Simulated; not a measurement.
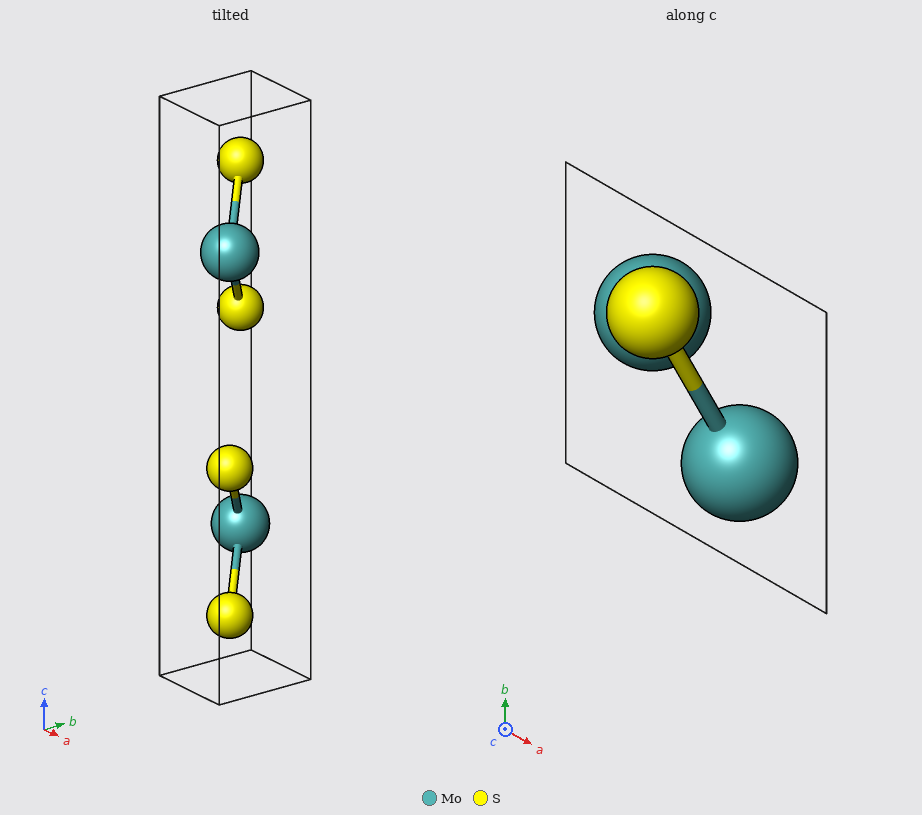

MoS₂, 2H molybdenite (MoS₂) type, space group P6₃/mmc (No. 194), a = 3.169 Å, b = 3.169 Å, c = 12.324 Å, α = 90.00°, β = 90.00°, γ = 120.00°. An orthographic ball-and-stick view of the structure, slightly off an axis and along the c axis. One conventional unit cell is framed, with atoms on its boundary repeated. This one geometry was run with six functionals. The cell is a structure as deposited in the Crystallography Open Database.

Alike in all runs: unnamed code; potentials built-in PAW; cutoff 420 eV; k mesh 10 × 10 × 3 on the run's cell of 6 atoms; occupations fermi-dirac, width 0.05 eV; no spin polarisation; no spin-orbit coupling.

```tsv
level	pressure (GPa)	gap (eV)
BLYP	9.4	0.90
PBEsol	-3.0	0.84
RPBE	4.7	0.93
PBE	?	?
LDA	-5.7	0.81
revPBE	3.9	0.92
```

> What does PBE give?

Pressure 2.0 GPa; gap 0.88 eV. That is between PBEsol and revPBE in pressure.

Gaps are the least found on the k-mesh or band path.

Caveat: GGAs such as PBE, without a dispersion term, bind van der Waals layers too weakly, while LDA tends to overbind them; semilocal functionals give gaps below the measured ones.

Wall times with 6 atoms in the input: PBE band structure, 9.7 s; BLYP band structure, 9.9 s; RPBE band structure, 10 s; PBEsol band structure, 10 s; LDA band structure, 14 s; revPBE band structure, 15 s. They ran on 2 threads of Arm Neoverse V2. The times give a sense of scale, and aren't a controlled comparison. The hosts were shared, so the times are rough. The program was a development build.
